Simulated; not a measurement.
Here is a crystal structure:

```cif
data_structure
_symmetry_space_group_name_H-M 'C m m m'
_symmetry_Int_Tables_number 65
_cell_length_a 3.8440
_cell_length_b 4.4674
_cell_length_c 2.9385
_cell_angle_alpha 90.000
_cell_angle_beta 90.000
_cell_angle_gamma 90.000
_cell_volume 50.46
loop_
_atom_site_label
_atom_site_type_symbol
_atom_site_symmetry_multiplicity
_atom_site_Wyckoff_symbol
_atom_site_fract_x
_atom_site_fract_y
_atom_site_fract_z
_atom_site_occupancy
Ti1 Ti 2 a 0.00000 0.00000 0.00000 1
Co1 Co 2 c 0.50000 0.00000 0.50000 1
```

What crystal do these data define?

Formula: TiCo. It takes space group Cmmm (No. 65) on a base-centred orthorhombic lattice. One cell contains 2 Ti, 2 Co, 4 atoms in all. Taking every contact within bonding distance, one finds Ti 8 and Co 8. Some metal-metal contacts may not be counted.

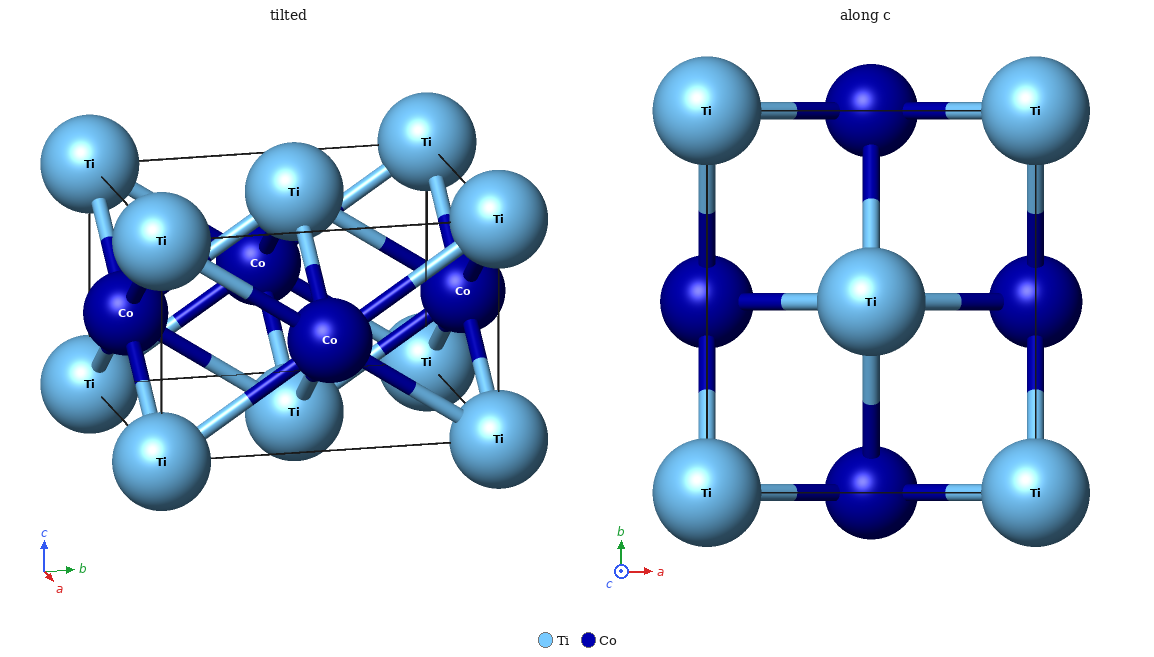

The crystal in a ball-and-stick representation, seen slightly off an axis and along the c axis. The conventional unit cell is drawn as a box.

Provenance: a structure listed in the Materials Project. The cell was then strained or its atoms displaced on purpose. It was run through an electronic-structure code as a DFT input.

The PBEsol single point behind this (2 atoms in its input) took 87 s of wall time on one thread of Intel Xeon 6975P-C (Granite Rapids), with a peak memory of 1.2 GiB. Launch command: `dft run input.yaml --threads 1 --pin off --max-ram 2560MiB --backend cpu --events-out ev --progress --plain --runs-dir out`. The host was shared with other jobs. The program was a development build.
